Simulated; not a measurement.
## Electronic structure of Si$_{7}$Ge in real space

Input

```
crystal:
  lattice:
    - [5.4074606548, 0.0, 0.0]
    - [0.0, 5.4074606548, 0.0]
    - [0.0, 0.0, 5.8600651116]
  atoms:
    - { symbol: Si, position: [0.2525986838, 0.2525986838, 0.2525986838] }
    - { symbol: Si, position: [0.0, 0.5, 0.5] }
    - { symbol: Si, position: [0.5, 0.5, 0.0] }
    - { symbol: Si, position: [0.5, 0.0, 0.5] }
    - { symbol: Si, position: [0.7474013162, 0.2525986838, 0.7474013162] }
    - { symbol: Si, position: [0.7474013162, 0.7474013162, 0.2525986838] }
    - { symbol: Si, position: [0.2525986838, 0.7474013162, 0.7474013162] }
    - { symbol: Ge, position: [0.0, 0.0, 0.0] }
basis:
  ecutwfc: 420
kpoints:
  mp_grid: { grid: [8, 8, 8] }
hamiltonian:
  xc: pbesol
  pseudopotentials: { kind: paw, paw: { folder: soft_1 } }
scf:
  occupations: { method: gaussian, width: 0.03 }
output:
  forces: true
  stress: true
  eigenvalues: true
  write_density: true
  write_potential: true
  elf: true
  volumetric_format: npy
```

Command:

```sh
dft run input.yaml --threads 2 --pin off --max-ram 4096MiB --backend cpu --events-out ev --progress --plain --runs-dir out
```

Below, planes, directions and counts refer to the conventional cell (a = 5.41 Å, b = 5.41 Å, c = 5.86 Å, α = 90.00°, β = 90.00°, γ = 90.00°).

Space group P-42m; a point of a scan over the structure, not its minimum; a cell that goes back to a database of computed crystals (as listed there, or changed since), not necessarily the ambient phase; computed pressure about −4 GPa in this cell; PAW files of the earlier set (soft_1).

The calculation used DFT PBEsol, scalar-relativistic, plane waves, PAW.

The density is the valence pseudo-density of a PAW calculation; it isn't the true density close to the nuclei.

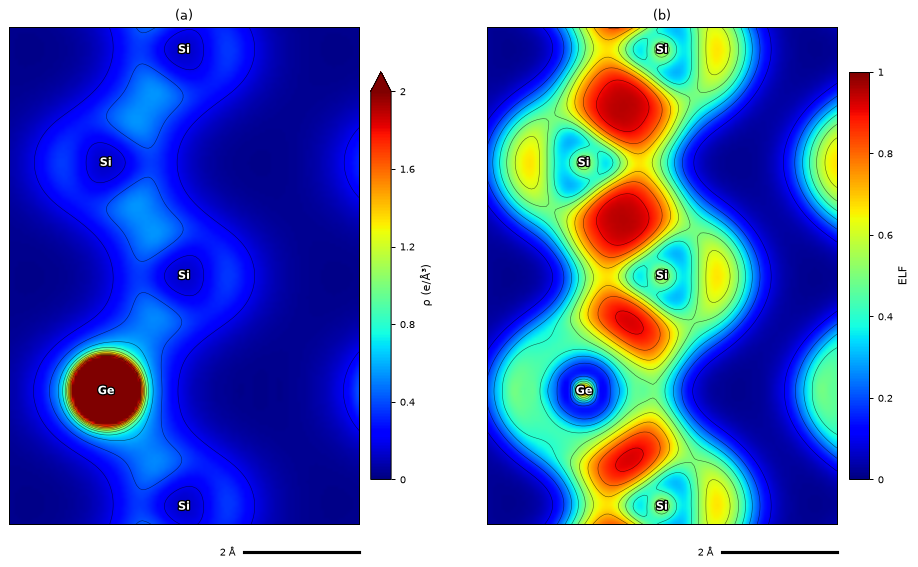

Figure 1. (a) valence charge density (pseudo); (b) electron localisation function on the (011̄) plane of the conventional cell.

**Interpret the plot.**

The section cuts through Si and Ge sites.
Si–Si (2.40 Å): ρ at the midpoint is about 0.53 e/Å³; the ELF peaks at about 0.95 between the atoms; localised, covalent bonding.
Si–Ge (2.43 Å): ρ at the midpoint is about 0.51 e/Å³; the ELF peaks at about 0.90 between the atoms, as expected for a shared electron pair.
Between the atoms the lowest density in this plane is 0.02 e/Å³.
The features right at Ge lie inside the PAW spheres, where the map follows smoothed inner orbitals and isn't to be read closely.

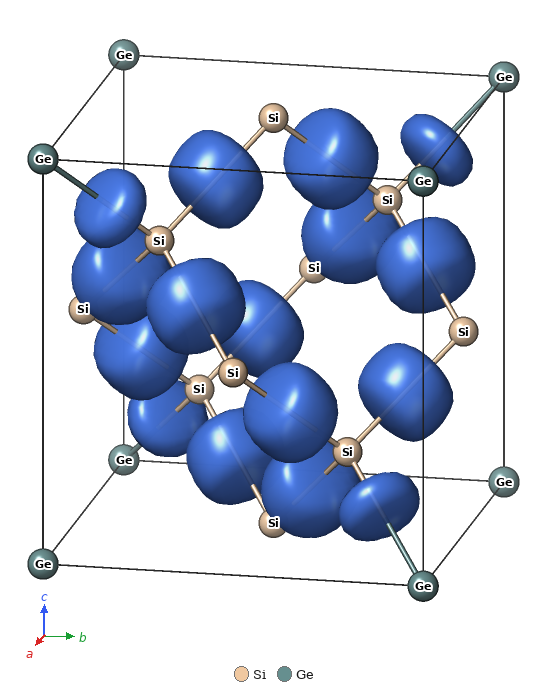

Figure 2. Isosurface of the electron localisation function at 0.8 (blue), seen slightly off an axis. Only the valence region is drawn (cores and ρ < 0.01 e/Å³ removed). Sticks mark near contacts.

**Identify the bonds, lone pairs and shells in this picture.**

The ELF exceeds this value in four regions between bonded Ge–Si atoms (shared pairs) and twelve regions between bonded Si–Si atoms (shared pairs), counted in one cell of 8 atoms. Regions shared between cells count once.

Timing: the PBEsol single point behind this (8 atoms in its input) took 53 s (wall time) on 2 threads of Arm Neoverse N1, with a peak memory of 0.56 GiB. The host was shared with other jobs. The program was a development build.
